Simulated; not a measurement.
# ZnTe4Pt4Se4: what the fields show

Input file:

```
crystal:
  lattice:
    - [7.8893038839, 0.0, 0.0]
    - [-3.944651942, 6.8323375816, 0.0]
    - [0.0, 0.0, 5.3196818673]
  atoms:
    - { symbol: Te, position: [0.0041210793, 0.5020605397, 0.2790400473] }
    - { symbol: Te, position: [0.0, 0.0, 0.2332233285] }
    - { symbol: Te, position: [0.4979394603, 0.5020605397, 0.2790400473] }
    - { symbol: Te, position: [0.4979394603, -0.0041210793, 0.2790400473] }
    - { symbol: Pt, position: [0.1720274373, 0.3440548745, 0.9945911776] }
    - { symbol: Pt, position: [0.1720274373, 0.8279725627, 0.9945911776] }
    - { symbol: Pt, position: [0.6666666667, 0.3333333333, 1.0323857213] }
    - { symbol: Pt, position: [0.6559451255, 0.8279725627, 0.9945911776] }
    - { symbol: Se, position: [0.3648203546, 0.1824101773, 0.7389481157] }
    - { symbol: Se, position: [0.3333333333, 0.6666666667, 0.7613668165] }
    - { symbol: Se, position: [0.8175898227, 0.1824101773, 0.7389481157] }
    - { symbol: Se, position: [0.8175898227, 0.6351796454, 0.7389481157] }
    - { symbol: Zn, position: [0.0, 0.0, 0.7130598895] }
basis:
  ecutwfc: 420
kpoints:
  mp_grid: { grid: [6, 6, 6] }
hamiltonian:
  xc: pbe
  dispersion: d3bj
scf:
  occupations: { method: gaussian, width: 0.1 }
output:
  forces: true
  stress: true
  eigenvalues: true
  write_density: true
  write_potential: true
  elf: true
  volumetric_format: npy
relax:
  adjacent_minimum: "off"
  f_tol: 0.025
  max_steps: 70
  cell: { stress_tol: 0.12 }
```

Command:

```sh
dft run input.yaml --threads 2 --pin off --max-ram 5120MiB --backend cpu --events-out ev --progress --plain --runs-dir out
```

Below, planes, directions and counts refer to the conventional cell (a = 7.88 Å, b = 7.88 Å, c = 5.34 Å, α = 90.00°, β = 90.00°, γ = 120.00°).

The fields are those of the run's last geometry, not of the input's.

Space group P3m1; a cell that goes back to a database of computed crystals (as listed there, or changed since), not necessarily the ambient phase.

All numbers below come from an electronic-structure code, DFT PBE+D3(BJ), scalar-relativistic, plane waves, PAW.

Core electrons are frozen (PAW), and the valence fields are smoothed inside the atomic spheres.

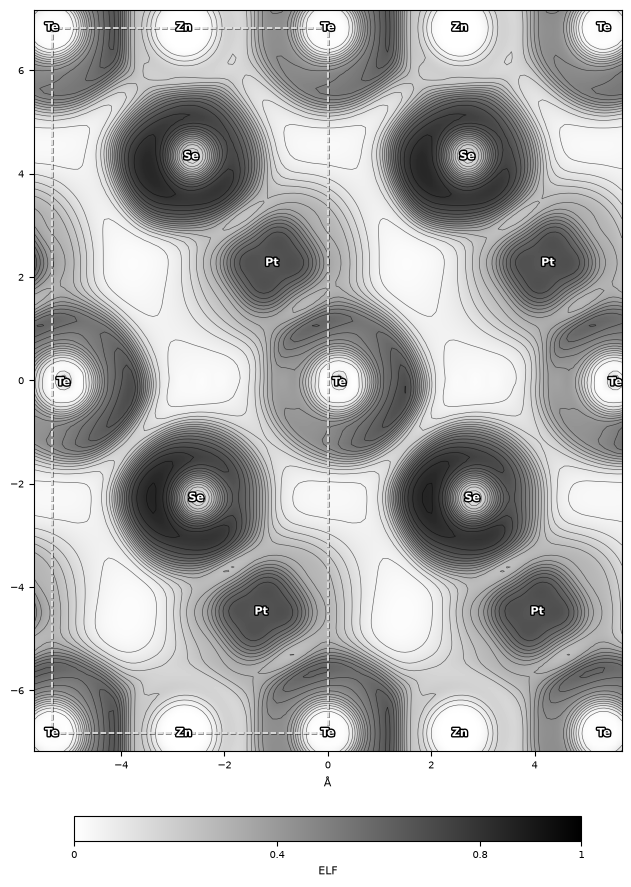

Figure 1. ELF on the (110) plane of the conventional cell.

Question: What do the fields say about this system?

Answer:
- The plane passes through Te, Pt, Se and Zn nuclei.
- Zn–Se (2.49 Å): the ELF is about 0.45 at the midpoint.
- Pt–Se (2.53 Å): the ELF is about 0.45 at the midpoint.
- Zn–Te (2.56 Å): the ELF peaks at about 0.65 between the atoms.
- Te–Pt (2.68 Å): the ELF is about 0.50 at the midpoint.
- Pt–Se (2.59 Å): the ELF is about 0.40 at the midpoint and 0.25 at its lowest between the atoms.
- The features right at Pt lie inside the PAW spheres, where the map follows smoothed inner orbitals and isn't to be read closely.

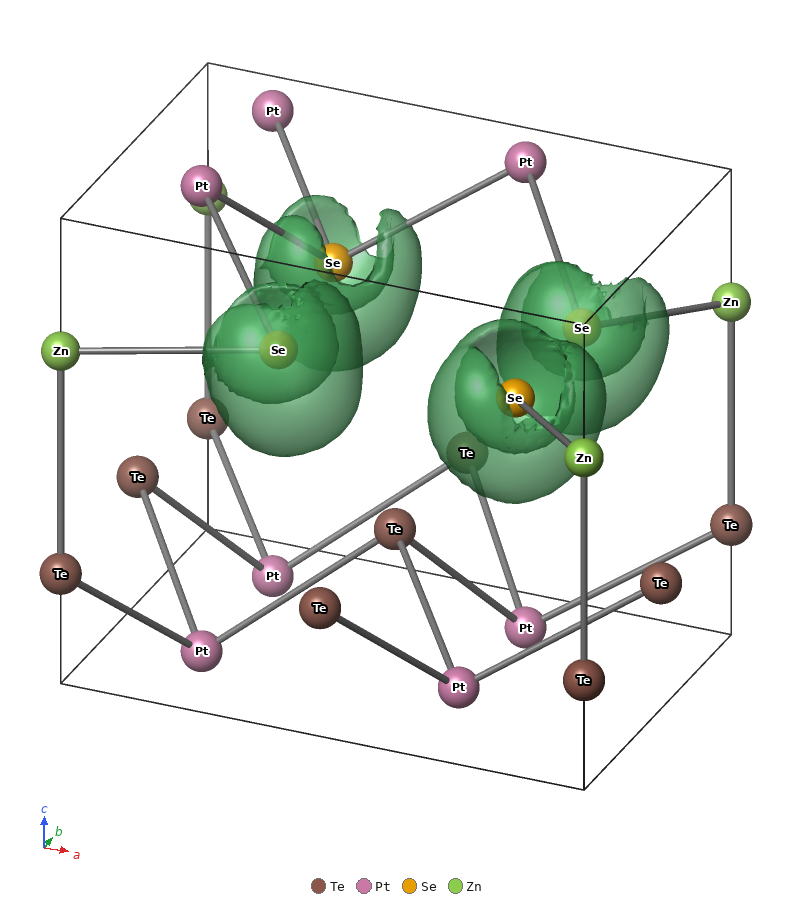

Figure 2. Isosurface of the electron localisation function at 0.75 (green), seen slightly off an axis. Only the valence region is drawn (cores and ρ < 0.01 e/Å³ removed). Sticks mark near contacts.

Question: Identify the bonds, lone pairs and shells in this picture.

Answer: The surface consists of four regions wrapped around Se (the valence shell of each), counted in one cell of 13 atoms. Regions shared between cells count once.

Question: Does the calculation give a band gap?

Answer: It has no gap at the Fermi level in this calculation; for some compounds with open d or f shells that is a failure of the functional, or of the magnetic order tried, and not a property.

The PBE+D3(BJ) cell relaxation behind this (13 atoms in its input) took 3 min on 2 threads of AMD EPYC 9R14 (Zen 4), with a peak memory of 1.4 GiB. The host was shared, so the time is rough. The program was a development build.
